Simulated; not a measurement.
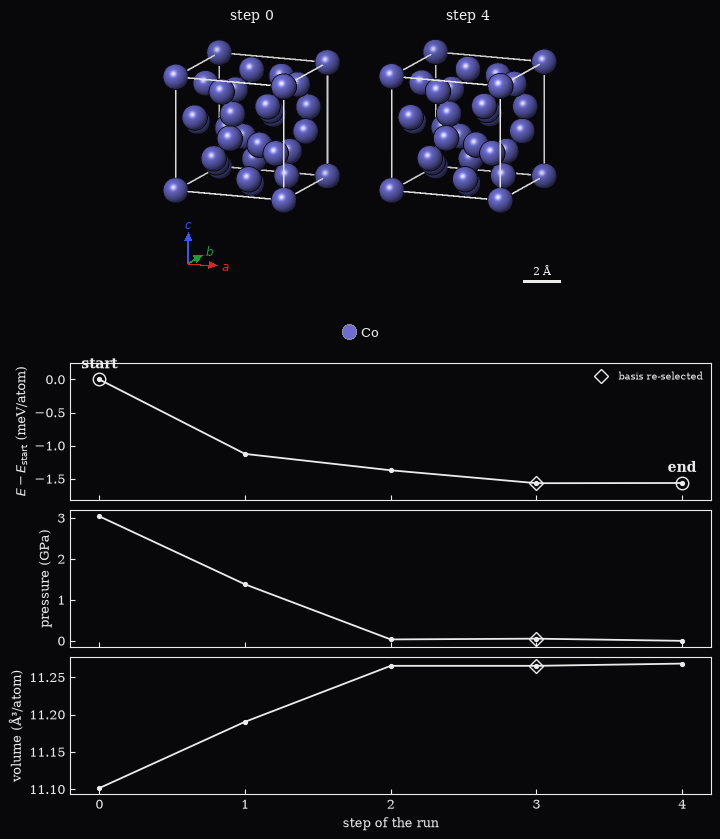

First and last geometry of a relaxation of a crystal of Co (set up in Fd-3m), with the history of the run. The picture is a spheres-only view of the conventional cell (4 times the calculation's cell), seen slightly off an axis. Lengths and directions refer to the drawn axes.

Level of theory: DFT r2SCAN, scalar-relativistic, plane waves, PAW. Set-up: plane-wave cutoff 500 eV; k-point mesh 10 × 10 × 10; occupations gaussian; smearing width 0.1 eV; collinear spin; cell and atoms relaxed; force threshold 0.005 eV/Å; at most 80 steps.

> Did the run converge, and what did it change?

The run was cut off at its time limit before it had confirmed the relaxation, so the last structure need not be the relaxed one. The atoms keep their places relative to the cell (all moves are under 0.005 Å). Cell: a = b = c 6.435 → 6.467 Å (+0.5 %). Volume +1.5 %. Some distances before and after: Co–Co 2.275 → 2.286 Å. The space group stays Fd-3m (No. 227). Over 3 accepted moves (4 points after the start) the energy falls by 1.6 meV per atom. All forces vanish by symmetry, so only the cell relaxes. The pressure goes from 3.04 to 0.00 GPa. The SCF was repeated once at an unchanged geometry on a basis and grid sized afresh for the cell, which shifted the energy by 0.2 meV per atom at most. Cost: 15 min on 1 thread of Intel(R) Xeon(R) Processor @ 2.50GHz (Skylake/Cascade Lake), on a shared host, peak memory 0.89 GiB.
